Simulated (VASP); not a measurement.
Optical-spectrum calculation, with input and output: PtTe₂ (part 2 of 4)

PtTe₂ (P-3m1, 3 atoms in the cell); Kohn-Sham DFT of a periodic cell, PBE, spin-orbit coupling, VASP PAW PBE potentials, recommended, no spin polarisation (VASP 6.6.1); cutoff 520 eV, 15×15×9 k-mesh, Gaussian smearing of 0.05 eV. The structure derives from an entry of the Crystallography Open Database.

Geometry of the input (Å; fractional positions):
```
4.0506  -0.0000  -0.0000
-2.0253  3.5079  0.0000
-0.0000  0.0000  5.0784
Te 0.3333  0.6667  0.2677
Te 0.6667  0.3333  0.7323
Pt 0.0000  1.0000  1.0000
```

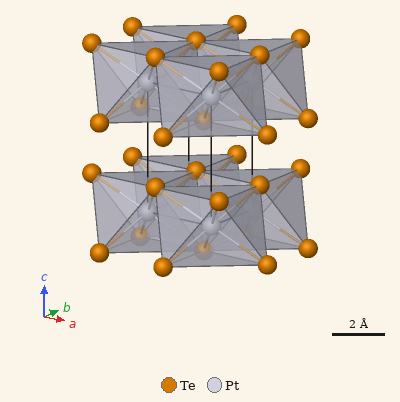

*The input geometry (polyhedral view of the cell of the calculation, seen slightly off an axis; polyhedra are completed across the faces of the cell).*

### Parts of OUTCAR, continued
```
 k-point     3 :       0.1333    0.0000    0.0000
  band No.  band energies     occupation
      1      -5.0096      1.00000
      2      -5.0096      1.00000
      3      -1.6763      1.00000
      4      -1.6763      1.00000
      5       2.3193      1.00000
      6       2.3193      1.00000
      7       3.1219      1.00000
      8       3.1219      1.00000
      9       3.3779      1.00000
     10       3.3779      1.00000
     11       4.8274      1.00000
     12       4.8274      1.00000
     13       5.2030      1.00000
     14       5.2030      1.00000
     15       6.0969      1.00000
     16       6.0969      1.00000
     17       7.1646      1.00000
     18       7.1646      1.00000
     19       7.8718      1.00000
     20       7.8718      1.00000
     21       8.8837      0.89688
     22       8.8837      0.89688
     23      10.2080      0.00000
     24      10.2080      0.00000
     25      10.9792      0.00000
     26      10.9792      0.00000
     27      12.4783      0.00000
     28      12.4783      0.00000
     29      13.6321      0.00000
     30      13.6321      0.00000
     31      14.7432      0.00000
     32      14.7432      0.00000
     33      15.1970      0.00000
     34      15.1970      0.00000

 k-point     4 :       0.2000    0.0000    0.0000
  band No.  band energies     occupation
      1      -4.7801      1.00000
      2      -4.7801      1.00000
      3      -1.8230      1.00000
      4      -1.8230      1.00000
      5       2.5747      1.00000
      6       2.5747      1.00000
      7       3.2441      1.00000
      8       3.2441      1.00000
      9       3.5520      1.00000
     10       3.5520      1.00000
     11       4.5562      1.00000
     12       4.5562      1.00000
     13       5.0735      1.00000
     14       5.0735      1.00000
     15       5.7195      1.00000
     16       5.7195      1.00000
     17       6.8027      1.00000
     18       6.8027      1.00000
     19       7.3467      1.00000
     20       7.3467      1.00000
     21       8.3057      1.00000
     22       8.3057      1.00000
     23      10.5220      0.00000
     24      10.5220      0.00000
     25      10.9045      0.00000
     26      10.9045      0.00000
     27      12.8304      0.00000
     28      12.8304      0.00000
     29      13.8080      0.00000
     30      13.8080      0.00000
     31      15.2717      0.00000
     32      15.2717      0.00000
     33      15.6205      0.00000
     34      15.6205      0.00000

 k-point     5 :       0.2667    0.0000    0.0000
  band No.  band energies     occupation
      1      -4.4740      1.00000
      2      -4.4740      1.00000
      3      -2.0107      1.00000
      4      -2.0107      1.00000
      5       2.8855      1.00000
      6       2.8855      1.00000
      7       3.3762      1.00000
      8       3.3762      1.00000
      9       3.6407      1.00000
     10       3.6407      1.00000
     11       4.1820      1.00000
     12       4.1820      1.00000
     13       4.9845      1.00000
     14       4.9845      1.00000
     15       5.4892      1.00000
     16       5.4892      1.00000
     17       6.5486      1.00000
     18       6.5486      1.00000
     19       6.8802      1.00000
     20       6.8802      1.00000
     21       7.7075      1.00000
     22       7.7075      1.00000
     23      10.3413      0.00000
     24      10.3413      0.00000
     25      11.0086      0.00000
     26      11.0086      0.00000
     27      12.7829      0.00000
     28      12.7829      0.00000
     29      14.3121      0.00000
     30      14.3121      0.00000
     31      15.1335      0.00000
     32      15.1335      0.00000
     33      15.7436      0.00000
     34      15.7436      0.00000

 [... the levels of 18 k-points are left out ...]

 k-point    24 :       0.4000    0.2000    0.0000
  band No.  band energies     occupation
      1      -3.1483      1.00000
      2      -3.1483      1.00000
      3      -2.7805      1.00000
      4      -2.7805      1.00000
      5       2.2180      1.00000
      6       2.2180      1.00000
      7       3.3621      1.00000
      8       3.3621      1.00000
      9       3.6465      1.00000
     10       3.6465      1.00000
     11       4.2751      1.00000
     12       4.2751      1.00000
     13       4.8401      1.00000
     14       4.8401      1.00000
     15       5.4379      1.00000
     16       5.4379      1.00000
     17       6.2794      1.00000
     18       6.2794      1.00000
     19       6.5324      1.00000
     20       6.5324      1.00000
     21       7.4875      1.00000
     22       7.4875      1.00000
     23       8.7548      1.00000
     24       8.7548      1.00000
     25       9.7835      0.00000
     26       9.7835      0.00000
     27      11.7951      0.00000
     28      11.7951      0.00000
     29      14.2949      0.00000
     30      14.2949      0.00000
     31      16.3192      0.00000
     32      16.3192      0.00000
     33      16.8041      0.00000
     34      16.8041      0.00000

 [... further k-points ...]

 [bands above 34 left out]

------------------------ aborting loop because EDIFF is reached ----------------------------------------

  FORCE on cell =-STRESS in cart. coord.  units (eV):
  Direction    XX          YY          ZZ          XY          YZ          ZX
  --------------------------------------------------------------------------------------
  -------------------------------------------------------------------------------------
  Total        1.8086594      1.8086594      1.8525492      0.0000000     -0.0000000      0.0000000
  in kB       40.1576318     40.1576318     41.1321176      0.0000000     -0.0000000      0.0000000
  external PRESSURE =      40.4824604 kB  Pullay stress =       0.0000000 kB

 VOLUME and BASIS-vectors are now :
 -----------------------------------------------------------------------------
  energy-cutoff  :      520.00
  volume of cell :       72.16
      direct lattice vectors                 reciprocal lattice vectors
     4.050595447  0.000000000  0.000000000     0.246877283  0.142534666  0.000000000
    -2.025297723  3.507918557  0.000000000     0.000000000  0.285069332  0.000000000
     0.000000000  0.000000000  5.078446698     0.000000000  0.000000000  0.196910603

 POSITION                                       TOTAL-FORCE (eV/Angst)
 -----------------------------------------------------------------------------------
     -0.00000      2.33861      1.35966         0.000000     -0.000000     -0.036371
      2.02530      1.16931      3.71879        -0.000000      0.000000      0.036371
      0.00000      0.00000      0.00000        -0.000000      0.000000      0.000000
 -----------------------------------------------------------------------------------
    total drift:                                0.000000      0.000000      0.000000

  FREE ENERGIE OF THE ION-ELECTRON SYSTEM (eV)
  ---------------------------------------------------
  free  energy   TOTEN  =       -14.0360079352 eV

  energy  without entropy=      -14.0334321512  energy(sigma->0) =      -14.03472004

 electrical conductivity sigma (Mega S m-1) (frequency dependency in vasprun.xml)
  --------------------------------------------------------------------------------------
       0.068       0.000       0.000
       0.000       0.068       0.000
       0.000      -0.000       0.080

  frequency dependent IMAGINARY DIELECTRIC FUNCTION (independent particle, no local field effects) density-density
     E(ev)      X         Y         Z        XY        YZ        ZX
  --------------------------------------------------------------------------------------------------------------
     0.00000     0.00000     0.00000     0.00000     0.00000     0.00000     0.00000
     0.49399    68.69014    68.69014    49.08713     0.00000    -0.00000     0.00000
     0.98798    49.56975    49.56975    34.10455     0.00000    -0.00000     0.00000
     1.48197    32.79252    32.79252    27.35839     0.00000     0.00000    -0.00000
     1.97596    29.38016    29.38016    30.78181     0.00000    -0.00000    -0.00000
     2.46995    14.22195    14.22195    19.09146     0.00000     0.00000    -0.00000
     2.96395     9.85221     9.85221    11.35928     0.00000     0.00000    -0.00000
     3.45794     7.90457     7.90457     9.41378     0.00000    -0.00000    -0.00000
     3.95193     7.21418     7.21418     6.96167     0.00000    -0.00000    -0.00000
     4.44592     6.41609     6.41609     7.38038     0.00000     0.00000    -0.00000
     4.93991     6.04746     6.04746     6.71725     0.00000    -0.00000    -0.00000
     5.43390     5.34953     5.34953     5.74634     0.00000    -0.00000    -0.00000
     5.92789     6.57109     6.57109     4.76558     0.00000    -0.00000    -0.00000
     6.42188     5.71706     5.71706     4.18806     0.00000     0.00000    -0.00000
     6.91587     5.27891     5.27891     3.17331     0.00000     0.00000     0.00000
     7.40986     4.44531     4.44531     3.82593     0.00000     0.00000    -0.00000
     7.90385     3.91119     3.91119     4.39400     0.00000     0.00000     0.00000
     8.39784     3.40701     3.40701     4.75456     0.00000     0.00000     0.00000
     8.89184     3.41071     3.41071     4.07179     0.00000    -0.00000     0.00000
     9.38583     3.59963     3.59963     3.33646     0.00000    -0.00000     0.00000
     9.87982     3.63739     3.63739     3.29047     0.00000     0.00000     0.00000
    10.37381     3.21840     3.21840     2.68820     0.00000    -0.00000     0.00000
    10.86780     2.63949     2.63949     2.47140     0.00000     0.00000     0.00000
    11.36179     2.23736     2.23736     2.45660     0.00000    -0.00000     0.00000
    11.85578     2.05918     2.05918     2.27551     0.00000    -0.00000     0.00000
    12.34977     1.83492     1.83492     1.98304     0.00000    -0.00000    -0.00000
    12.84376     1.63083     1.63083     1.90991     0.00000     0.00000     0.00000
    13.33775     1.41057     1.41057     1.63816     0.00000     0.00000     0.00000
    13.83174     1.37751     1.37751     1.49249     0.00000     0.00000    -0.00000
    14.32573     1.25751     1.25751     1.50903     0.00000    -0.00000    -0.00000
    14.81973     1.03740     1.03740     1.21960     0.00000    -0.00000    -0.00000
    15.31372     0.97822     0.97822     1.08967     0.00000     0.00000    -0.00000
    15.80771     0.86532     0.86532     1.07052     0.00000    -0.00000    -0.00000
    16.30170     0.80154     0.80154     0.96583     0.00000    -0.00000    -0.00000
    16.79569     0.69660     0.69660     0.81326     0.00000     0.00000    -0.00000
    17.28968     0.58658     0.58658     0.70473     0.00000     0.00000    -0.00000
    17.78367     0.57284     0.57284     0.61202     0.00000    -0.00000     0.00000
    18.27766     0.48163     0.48163     0.60658     0.00000    -0.00000    -0.00000
    18.77165     0.45836     0.45836     0.59827     0.00000    -0.00000    -0.00000
    19.26564     0.42360     0.42360     0.48845     0.00000    -0.00000    -0.00000
    19.75963     0.43515     0.43515     0.46376     0.00000    -0.00000    -0.00000
    20.25362     0.41400     0.41400     0.47353     0.00000     0.00000    -0.00000
    20.74762     0.41278     0.41278     0.44781     0.00000    -0.00000    -0.00000
    21.24161     0.35906     0.35906     0.39281     0.00000     0.00000    -0.00000
    21.73560     0.34854     0.34854     0.39439     0.00000    -0.00000    -0.00000
    22.22959     0.33661     0.33661     0.38406     0.00000     0.00000    -0.00000
    22.72358     0.33343     0.33343     0.34869     0.00000     0.00000    -0.00000
    23.21757     0.32090     0.32090     0.35155     0.00000     0.00000     0.00000
    23.71156     0.29479     0.29479     0.35491     0.00000     0.00000     0.00000
    24.20555     0.27446     0.27446     0.31948     0.00000     0.00000     0.00000
    24.69954     0.24846     0.24846     0.28486     0.00000    -0.00000     0.00000
    25.19353     0.23565     0.23565     0.28209     0.00000     0.00000     0.00000
    25.68752     0.23180     0.23180     0.27261     0.00000     0.00000     0.00000
    26.18151     0.22194     0.22194     0.22257     0.00000    -0.00000     0.00000
    26.67551     0.22583     0.22583     0.22374     0.00000     0.00000     0.00000
    27.16950     0.19647     0.19647     0.20289     0.00000     0.00000     0.00000
    27.66349     0.15846     0.15846     0.16265     0.00000     0.00000     0.00000
    28.15748     0.15142     0.15142     0.18313     0.00000     0.00000     0.00000
    28.65147     0.12414     0.12414     0.14016     0.00000     0.00000     0.00000
    29.14546     0.10871     0.10871     0.11647     0.00000     0.00000    -0.00000
    29.63945     0.07945     0.07945     0.09210     0.00000     0.00000    -0.00000
    30.13344     0.06276     0.06276     0.07374     0.00000     0.00000     0.00000
    30.62743     0.05018     0.05018     0.04548     0.00000     0.00000     0.00000
    31.12142     0.04892     0.04892     0.02949     0.00000    -0.00000     0.00000
    31.61541     0.03744     0.03744     0.02100     0.00000    -0.00000    -0.00000
    32.10940     0.02517     0.02517     0.01338     0.00000    -0.00000    -0.00000
    32.60340     0.01365     0.01365     0.00705     0.00000    -0.00000     0.00000
    33.09739     0.00635     0.00635     0.00465     0.00000    -0.00000     0.00000
    33.59138     0.00458     0.00458     0.00374     0.00000    -0.00000     0.00000
    34.08537     0.00427     0.00427     0.00407     0.00000    -0.00000     0.00000
    34.57936     0.00356     0.00356     0.00375     0.00000     0.00000     0.00000
    35.07335     0.00345     0.00345     0.00360     0.00000    -0.00000     0.00000
    35.56734     0.00339     0.00339     0.00394     0.00000     0.00000     0.00000
    36.06133     0.00299     0.00299     0.00305     0.00000     0.00000    -0.00000
    36.55532     0.00306     0.00306     0.00420     0.00000     0.00000    -0.00000
    37.04931     0.00251     0.00251     0.00382     0.00000     0.00000     0.00000
    37.54330     0.00201     0.00201     0.00314     0.00000    -0.00000     0.00000
    38.03730     0.00149     0.00149     0.00214     0.00000     0.00000    -0.00000
    38.53129     0.00120     0.00120     0.00137     0.00000     0.00000    -0.00000
    39.02528     0.00104     0.00104     0.00110     0.00000     0.00000    -0.00000
    39.51927     0.00090     0.00090     0.00099     0.00000     0.00000    -0.00000
    40.01326     0.00081     0.00081     0.00084     0.00000     0.00000    -0.00000
    40.50725     0.00075     0.00075     0.00077     0.00000     0.00000    -0.00000
    41.00124     0.00070     0.00070     0.00072     0.00000     0.00000    -0.00000
    41.49523     0.00067     0.00067     0.00069     0.00000     0.00000    -0.00000
    41.98922     0.00064     0.00064     0.00066     0.00000     0.00000    -0.00000
    42.48321     0.00061     0.00061     0.00063     0.00000     0.00000    -0.00000
    42.97720     0.00059     0.00059     0.00060     0.00000     0.00000    -0.00000
    43.47119     0.00056     0.00056     0.00058     0.00000     0.00000    -0.00000
    43.96519     0.00054     0.00054     0.00055     0.00000     0.00000    -0.00000
    44.45918     0.00052     0.00052     0.00053     0.00000     0.00000    -0.00000
    44.95317     0.00050     0.00050     0.00051     0.00000     0.00000    -0.00000
    45.44716     0.00048     0.00048     0.00049     0.00000     0.00000    -0.00000
    45.94115     0.00046     0.00046     0.00047     0.00000     0.00000    -0.00000
    46.43514     0.00044     0.00044     0.00045     0.00000     0.00000    -0.00000
    46.92913     0.00043     0.00043     0.00044     0.00000     0.00000    -0.00000
    47.42312     0.00041     0.00041     0.00042     0.00000     0.00000    -0.00000
    47.91711     0.00040     0.00040     0.00041     0.00000     0.00000    -0.00000
    48.41110     0.00038     0.00038     0.00039     0.00000     0.00000    -0.00000
    48.90509     0.00037     0.00037     0.00038     0.00000     0.00000    -0.00000
```

The VASP run behind this (3 atoms in its input) took 7.9 min of wall time on 4 MPI ranks of Intel Xeon 6975P-C (Granite Rapids). The command was `mpirun -np 4 vasp_ncl > vasp.out`. The host was shared with other jobs, which can slow a run.
